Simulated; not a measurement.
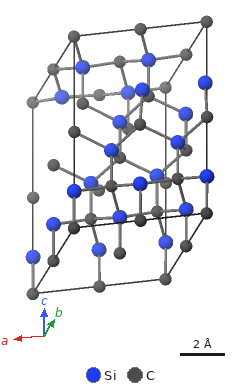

Starting structure of a defect cell of composition Si$_{16}$C$_{15}$ (cell charge +3). Style: ball-and-stick. Shown: the cell of the calculation, from a free direction.

Case: C vacancy (site b), charge +3, atoms relaxed at the host's cell.

Theory: DFT PBE, scalar-relativistic, plane waves, PAW.

Settings: plane-wave cutoff 420 eV; k-point mesh 2 × 2 × 2; occupations gaussian; smearing width 0.01 eV; collinear spin; atoms relaxed in a fixed cell; force threshold 0.025 eV/Å; at most 45 steps.

```
Si C
1.0
    -3.09412    5.35917    0.00000
    -3.09412   -5.35917    0.00000
     0.00000    0.00000   10.12934
Si C
16 15
Direct
  0.83333 0.16667 0.95613
  0.33471 0.16943 0.93922
  0.83057 0.66529 0.93922
  0.33471 0.66529 0.93922
  0.16883 0.33441 0.43615
  0.66559 0.33441 0.43615
  0.16667 0.83333 0.43838
  0.66559 0.83117 0.43615
  0.00876 0.51751 0.68301
  0.50000 0.50000 0.68452
  0.00876 0.99124 0.68301
  0.48249 0.99124 0.68301
  0.99909 0.49819 0.19035
  0.50000 0.50000 0.18832
  0.99909 0.00091 0.19035
  0.50181 0.00091 0.19035
  0.33475 0.16951 0.75070
  0.83049 0.66525 0.75070
  0.33475 0.66525 0.75070
  0.16692 0.33346 0.24929
  0.66654 0.33346 0.24929
  0.16667 0.83333 0.24910
  0.66654 0.83308 0.24929
  0.99829 0.00171 0.50010
  0.50342 0.00171 0.50010
  0.99829 0.49658 0.50010
  0.50000 0.50000 0.49953
  0.00073 0.99927 0.99851
  0.49853 0.99927 0.99851
  0.00073 0.50147 0.99851
  0.50000 0.50000 0.00020
```

Question: Predict the outcome.

Answer: The atom that moves furthest is Si1 (0.037 Å along −c). Largest moves by element: Si 0.037 Å, C 0.013 Å. The lattice vectors keep their values. Some distances before and after: Si13–C30 1.943 → 1.916 Å, Si14–C31 1.906 → 1.879 Å, Si13–C20 1.880 → 1.893 Å, Si2–C17 1.910 → 1.897 Å. After 3 geometry steps the energy has fallen by 65.7 meV per cell of the calculation. The largest force component goes from 0.69 to 0.025 eV/Å. The program noted that the starting moments weren't kept.

Limits of the set-up: the k-point mesh may be coarse for a cell with partly filled bands; the periodic images lie only 6.2 Å apart, so the values are limited by the cell's size; the cell is charged, on a uniform background, and energies carry no finite-size correction.

Cost: the PBE relaxation behind this (31 atoms in its input) needed 20 s of wall time on 4 threads of AMD EPYC 7B13 (Zen 3), with a peak memory of 1.1 GiB. The command was `dft run input.yaml --threads 4 --pin off --max-ram 10240MiB --backend cpu --events-out ev --progress --plain --runs-dir out`. The machine was shared with other jobs. The program was a development build.
